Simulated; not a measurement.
GeSb$_{4}$Te$_{4}$

```xyz
9
Lattice="2.1333 -3.6950 0.0000 2.1333 3.6950 0.0000 0.0000 0.0000 17.0067" Properties=species:S:1:pos:R:3 pbc="T T T"
Ge    0.0000    0.0000    0.0000
Sb    2.1333   -1.2317    9.2833
Sb    2.1333    1.2317    7.7234
Sb    2.1333    1.2317   13.3904
Sb    2.1333   -1.2317    3.6163
Te    2.1333   -1.2317   15.3608
Te    2.1333    1.2317    1.6459
Te    0.0000    0.0000   11.6792
Te    0.0000    0.0000    5.3275
```

Space group P-3m1; a structure from a database of computed crystals, not necessarily the ambient phase.

The calculation used an electronic-structure code, DFT PBEsol, scalar-relativistic, plane waves, PAW.

> What will maps of the valence pseudo-density and electron localisation function show?

Sb–Sb (2.92 Å): ρ at the midpoint is about 0.35 e/Å³; the ELF peaks at about 0.65 between the atoms.
Ge–Te (2.96 Å): the density is about 0.27 e/Å³ at the midpoint; the ELF peaks at about 0.65 in the valence shell of Te, 1.3 Å from its nucleus, and is about 0.55 at the midpoint.
Sb–Te (3.00 Å): the density is about 0.31 e/Å³ at the midpoint; the ELF peaks at about 0.65 in the valence shell of Te, 1.3 Å from its nucleus, and is about 0.60 at the midpoint.
Sb–Te (3.15 Å): the density is about 0.23 e/Å³ at the midpoint; the ELF peaks at about 0.60 in the valence shell of Te, 1.3 Å from its nucleus, and is about 0.45 at the midpoint.

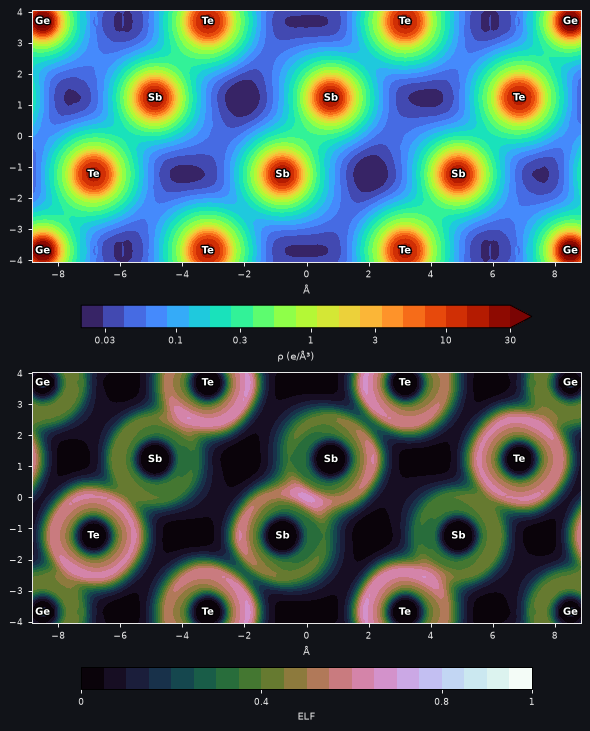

Computed valence pseudo-density and electron localisation function on the (110) plane of the conventional cell, in this order. 

Cost: the PBEsol single point behind this (9 atoms in its input) needed 42 s of wall time on 2 threads of Intel Xeon Platinum 8488C (Sapphire Rapids), with a peak memory of 1 GiB. Launch command: `dft run input.yaml --threads 2 --pin off --max-ram 5120MiB --backend cpu --events-out ev --progress --plain --runs-dir out`. The host was shared, so the time is rough. The program was a development build.
